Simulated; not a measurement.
## BaZrO3: a changed input and its effect

System: BaZrO3 (Pm-3m, 20 atoms in the cell).
Method of run A: DFT, PBEsol, dispersion d3bjatm, plane waves, PAW, no spin polarisation.

The structure derives from a Materials Project entry. Text and figures count atoms from 1; the logs count them from 0 in places.

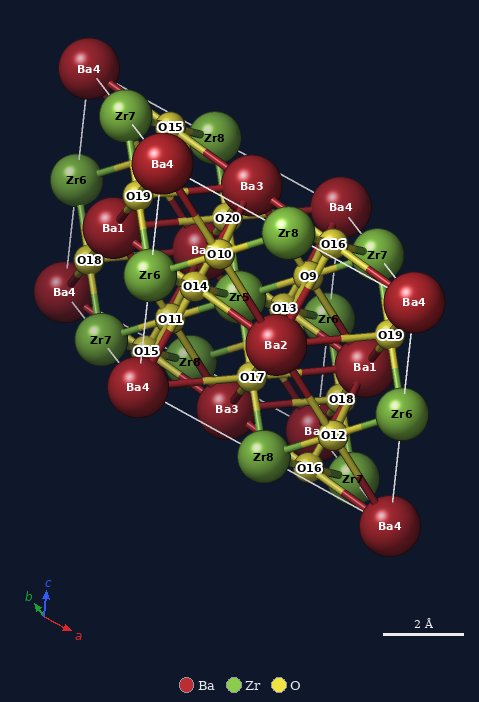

**Figure 1.** The structure as given in the input (ball-and-stick view of the cell of the calculation, seen at an oblique angle; atoms are numbered from 1 in the order of the input).

### Input file, run A
```yaml
crystal:
  lattice:
    - [-4.1806569721, 4.1806569721, 4.1806569721]
    - [4.1806569721, -4.1806569721, 4.1806569721]
    - [4.1806569721, 4.1806569721, -4.1806569721]
  atoms:
    - { symbol: Ba, position: [0.0, 0.5, 0.5] }
    - { symbol: Ba, position: [0.5, 0.0, 0.5] }
    - { symbol: Ba, position: [0.5, 0.5, 0.0] }
    - { symbol: Ba, position: [0.0, 0.0, 0.0] }
    - { symbol: Zr, position: [0.5, 0.5, 0.5] }
    - { symbol: Zr, position: [0.0, 0.0, 0.5] }
    - { symbol: Zr, position: [0.0, 0.5, 0.0] }
    - { symbol: Zr, position: [0.5, 0.0, 0.0] }
    - { symbol: O, position: [0.75, 0.5, 0.75] }
    - { symbol: O, position: [0.25, 0.0, 0.75] }
    - { symbol: O, position: [0.25, 0.5, 0.25] }
    - { symbol: O, position: [0.75, 0.0, 0.25] }
    - { symbol: O, position: [0.75, 0.75, 0.5] }
    - { symbol: O, position: [0.25, 0.25, 0.5] }
    - { symbol: O, position: [0.25, 0.75, 0.0] }
    - { symbol: O, position: [0.75, 0.25, 0.0] }
    - { symbol: O, position: [0.5, 0.25, 0.25] }
    - { symbol: O, position: [0.0, 0.75, 0.25] }
    - { symbol: O, position: [0.0, 0.25, 0.75] }
    - { symbol: O, position: [0.5, 0.75, 0.75] }
basis:
  ecutwfc: 420
  xc_grid: 2
kpoints:
  mp_grid: { grid: [2, 2, 2], shift: [0.5, 0.5, 0.5] }
hamiltonian:
  xc: pbesol
  dispersion: d3bjatm
scf:
  occupations: { method: gaussian, width: 0.02 }
  mixing: { preconditioner: local_kerker }
output:
  forces: true
  eigenvalues: true
  stress: true
```

Command:
```bash
dft run input.yaml --threads 8 --pin off --max-ram 14336MiB --backend cpu --events-out ev --progress --plain --runs-dir out
```

Hardware: 8 threads of AMD EPYC (Zen 5), 192 GiB of memory available, shared host.

### Output, shortened to warnings, some set-up lines, iterations and results (run A)
```
Basis set: ecut = 420 eV, 5721 PW (Γ), exchange–correlation on 100×100×100 points (8 copies of the dense FFT grid, shifted against one another)
Symmetry: 192 space group operations
k-points: 2 of 8
Initial density: superposition of atomic densities (neutral atoms: chi_scale 0, normalization atom), corrected by the library's trained network
[...]
SCF iter   1: F=—  HF=-46736.876126 eV  |F-HF|=—  |Δ(HF+E_count)|=         —  Δρ=1.59e-2  dr2=6.39e-1  ethr=1.77e-3  ⟨swp⟩=7.0  Hψ=890  notcnv=0  defer=4
SCF iter   2: F=—  HF=-46736.724267 eV  |F-HF|=—  |Δ(HF+E_count)|=   1.52e-1  Δρ=2.70e-3  dr2=9.95e-3  ethr=3.99e-4  ⟨swp⟩=3.0  Hψ=322  notcnv=0  defer=23
SCF iter   3: F=—  HF=-46736.723242 eV  |F-HF|=—  |Δ(HF+E_count)|=   1.03e-3  Δρ=1.16e-3  dr2=2.77e-3  ethr=6.22e-6  ⟨swp⟩=2.0  Hψ=354  notcnv=0  defer=9
SCF iter   4: F=—  HF=-46736.723193 eV  |F-HF|=—  |Δ(HF+E_count)|=   4.93e-5  Δρ=1.45e-4  dr2=6.77e-5  ethr=1.73e-6  ⟨swp⟩=3.0  Hψ=365  notcnv=0  defer=9
SCF iter   5: F=—  HF=-46736.722851 eV  |F-HF|=—  |Δ(HF+E_count)|=   3.42e-4  Δρ=1.68e-5  dr2=1.29e-6  ethr=4.23e-8  ⟨swp⟩=2.0  Hψ=293  notcnv=0  defer=9
SCF iter   6: F=-46736.722850 eV  HF=-46736.722850 eV  |F-HF|=5.35e-8  |Δ(HF+E_count)|=   3.07e-7  Δρ=4.63e-6  dr2=8.40e-8  ethr=6.25e-11  ⟨swp⟩=11.5  Hψ=965  notcnv=0
SCF 1 converged in 6 iterations: F = -46736.722850 eV  dr2 = 8.40e-8
SCF converged after 6 iterations
Free energy (F): -46736.722850 eV
Harris-Foulkes:  -46736.722850 eV  (|F-HF|=5.35e-8)
Internal energy: -46736.722850 eV  (E = F + TS)
E sigma→0 (E₀):  -46736.722850 eV
Fermi energy:    11.435059 eV
--- Per-component energies (eV) ---
  E_band       = -365.340426
  E_kinetic    = 4126.129486
  E_local      = -7714.911402  (includes V_loc(G=0)·N_el)
  E_nonlocal   = 1119.328471
  E_hartree    = 2723.018203
  E_xc         = -2201.182897
  E_vxc        = -2448.759806  (∫ρ·V_xc dr)
  E_paw        = -33983.400284  (= ΣΔE_a)
  E_vpaw       = -893.190245  (= ΣTr[D̂ρ^β])
  E_aug_tail   = 0.029468  (compensation charges beyond the density's cutoff)
  E_ewald      = -10802.642097
  E_disp       = -4.783867  (pairwise vdW)
  E_core_change = 1.692069  (= ΣΔE_core)
  E_smearing   = -0.000000  (= −TS)
  E_closure    = -0.000000  (closes the sum)
  Σ components = -46736.722850   (vs F -46736.722850, Δ=0.00e0)
--- Forces (eV/Å), atoms counted from 1 ---
  atom   1  Ba     0.00000000    -0.00000000    -0.00000000
  atom   2  Ba     0.00000000    -0.00000000     0.00000000
  atom   3  Ba     0.00000000    -0.00000000     0.00000000
  atom   4  Ba     0.00000000    -0.00000000    -0.00000000
  atom   5  Zr     0.00000000    -0.00000000    -0.00000000
  atom   6  Zr     0.00000000    -0.00000000     0.00000000
  atom   7  Zr     0.00000000    -0.00000000     0.00000000
  atom   8  Zr     0.00000000    -0.00000000    -0.00000000
  atom   9  O      0.00000000     0.00000000     0.00000000
  atom  10  O     -0.00000000     0.00000000     0.00000000
  atom  11  O     -0.00000000     0.00000000    -0.00000000
  atom  12  O     -0.00000000     0.00000000    -0.00000000
  atom  13  O      0.00000000    -0.00000000     0.00000000
  atom  14  O      0.00000000     0.00000000     0.00000000
  atom  15  O     -0.00000000     0.00000000     0.00000000
  atom  16  O     -0.00000000    -0.00000000    -0.00000000
  atom  17  O     -0.00000000     0.00000000     0.00000000
  atom  18  O     -0.00000000    -0.00000000    -0.00000000
  atom  19  O     -0.00000000    -0.00000000     0.00000000
  atom  20  O     -0.00000000    -0.00000000    -0.00000000
  max |Σ_I F_I| component: 4.39e-25 eV/Å
--- Stress (GPa, compression-positive) ---
       -2.553923       0.000000      -0.000000
       -0.000000      -2.553923      -0.000000
        0.000000       0.000000      -2.553923
  P = ⅓ Tr σ = -2.5539 GPa (-25.539 kbar)
```

For run B the input was changed thus:
```diff
-  dispersion: d3bjatm
-  mixing: { preconditioner: local_kerker }
```

What does this change do to the results?

The total energies belong to different models, so their difference says nothing on which is more stable or more accurate. The pressure goes from −2.55 to 0.02 GPa. The dispersion correction adds attraction between all atoms, which pulls the cell inwards and lowers the pressure. The SCF takes 7 iterations against 6.

### Output, shortened to warnings, some set-up lines, iterations and results (run B)
```
Basis set: ecut = 420 eV, 5721 PW (Γ), exchange–correlation on 100×100×100 points (8 copies of the dense FFT grid, shifted against one another)
Symmetry: 192 space group operations
k-points: 2 of 8
Initial density: superposition of atomic densities (neutral atoms: chi_scale 0, normalization atom), corrected by the library's trained network
[...]
SCF iter   1: F=—  HF=-46732.092259 eV  |F-HF|=—  |Δ(HF+E_count)|=         —  Δρ=1.59e-2  dr2=6.39e-1  ethr=1.77e-3  ⟨swp⟩=7.0  Hψ=890  notcnv=0  defer=4
SCF iter   2: F=—  HF=-46731.950721 eV  |F-HF|=—  |Δ(HF+E_count)|=   1.42e-1  Δρ=4.98e-3  dr2=4.94e-2  ethr=3.99e-4  ⟨swp⟩=3.0  Hψ=367  notcnv=0  defer=23
SCF iter   3: F=—  HF=-46731.939310 eV  |F-HF|=—  |Δ(HF+E_count)|=   1.14e-2  Δρ=1.15e-3  dr2=2.99e-3  ethr=3.09e-5  ⟨swp⟩=3.0  Hψ=319  notcnv=0  defer=9
SCF iter   4: F=—  HF=-46731.939224 eV  |F-HF|=—  |Δ(HF+E_count)|=   8.59e-5  Δρ=1.56e-4  dr2=5.84e-5  ethr=1.87e-6  ⟨swp⟩=2.0  Hψ=350  notcnv=0  defer=9
SCF iter   5: F=—  HF=-46731.938982 eV  |F-HF|=—  |Δ(HF+E_count)|=   2.41e-4  Δρ=2.73e-5  dr2=2.04e-6  ethr=3.65e-8  ⟨swp⟩=2.0  Hψ=316  notcnv=0  defer=9
SCF iter   6: F=—  HF=-46731.938983 eV  |F-HF|=—  |Δ(HF+E_count)|=   7.33e-7  Δρ=7.76e-6  dr2=1.59e-7  ethr=6.25e-11  ⟨swp⟩=12.0  Hψ=981  notcnv=0
SCF iter   7: F=-46731.938983 eV  HF=-46731.938983 eV  |F-HF|=3.19e-9  |Δ(HF+E_count)|=   2.34e-7  Δρ=1.14e-6  dr2=3.78e-9  ethr=6.25e-11  ⟨swp⟩=4.5  Hψ=569  notcnv=0
SCF 1 converged in 7 iterations: F = -46731.938983 eV  dr2 = 3.78e-9
SCF converged after 7 iterations
Free energy (F): -46731.938983 eV
Harris-Foulkes:  -46731.938983 eV  (|F-HF|=3.19e-9)
Internal energy: -46731.938983 eV  (E = F + TS)
E sigma→0 (E₀):  -46731.938983 eV
Fermi energy:    11.435039 eV
--- Per-component energies (eV) ---
  E_band       = -365.337968
  E_kinetic    = 4126.127417
  E_local      = -7714.908539  (includes V_loc(G=0)·N_el)
  E_nonlocal   = 1119.326703
  E_hartree    = 2723.017837
  E_xc         = -2201.182490
  E_vxc        = -2448.759412  (∫ρ·V_xc dr)
  E_paw        = -33983.399351  (= ΣΔE_a)
  E_vpaw       = -893.189650  (= ΣTr[D̂ρ^β])
  E_aug_tail   = 0.029468  (compensation charges beyond the density's cutoff)
  E_ewald      = -10802.642097
  E_core_change = 1.692069  (= ΣΔE_core)
  E_smearing   = -0.000000  (= −TS)
  E_closure    = 0.000000  (closes the sum)
  Σ components = -46731.938983   (vs F -46731.938983, Δ=0.00e0)
--- Forces (eV/Å), atoms counted from 1 ---
  atom   1  Ba     0.00000000    -0.00000000    -0.00000000
  atom   2  Ba     0.00000000    -0.00000000     0.00000000
  atom   3  Ba     0.00000000    -0.00000000     0.00000000
  atom   4  Ba     0.00000000     0.00000000     0.00000000
  atom   5  Zr     0.00000000    -0.00000000     0.00000000
  atom   6  Zr     0.00000000    -0.00000000     0.00000000
  atom   7  Zr     0.00000000    -0.00000000     0.00000000
  atom   8  Zr     0.00000000     0.00000000    -0.00000000
  atom   9  O      0.00000000     0.00000000     0.00000000
  atom  10  O     -0.00000000    -0.00000000     0.00000000
  atom  11  O      0.00000000     0.00000000    -0.00000000
  atom  12  O      0.00000000     0.00000000    -0.00000000
  atom  13  O     -0.00000000    -0.00000000     0.00000000
  atom  14  O      0.00000000    -0.00000000     0.00000000
  atom  15  O     -0.00000000    -0.00000000     0.00000000
  atom  16  O     -0.00000000     0.00000000     0.00000000
  atom  17  O      0.00000000    -0.00000000     0.00000000
  atom  18  O      0.00000000     0.00000000    -0.00000000
  atom  19  O      0.00000000     0.00000000    -0.00000000
  atom  20  O      0.00000000    -0.00000000     0.00000000
  max |Σ_I F_I| component: 1.62e-25 eV/Å
--- Stress (GPa, compression-positive) ---
        0.023001       0.000000       0.000000
       -0.000000       0.023001      -0.000000
        0.000000      -0.000000       0.023001
  P = ⅓ Tr σ = 0.0230 GPa (0.230 kbar)
```

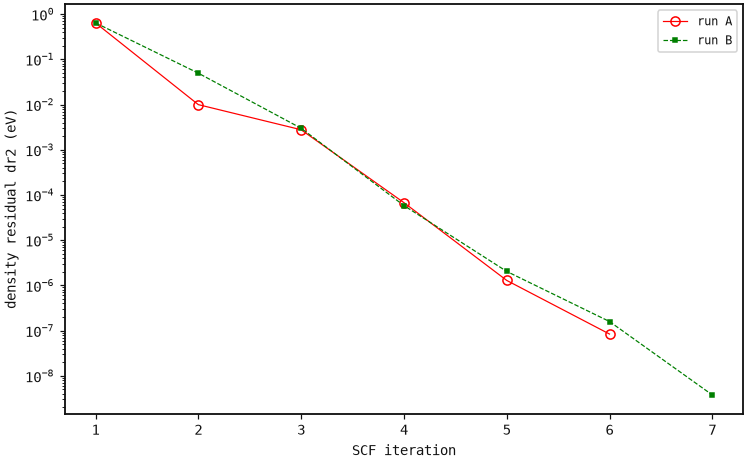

**Figure 2.** Convergence of the two runs: density residual dr2 against the SCF iteration. Run A takes 6 iterations in all, and run B takes 7.

### The two runs side by side

```csv
quantity,run A,run B
outcome,converged,converged
free energy per atom (eV),−2336.8361,−2336.5969
gap on the mesh (eV),3.37,3.37
pressure (GPa),−2.55,0.02
largest force (eV/Å),0.000,0.000
SCF iterations,6,7
irreducible k-points,2,2
plane waves at Γ,5721,5721
wall time (shared host),0.84 s,0.86 s
```
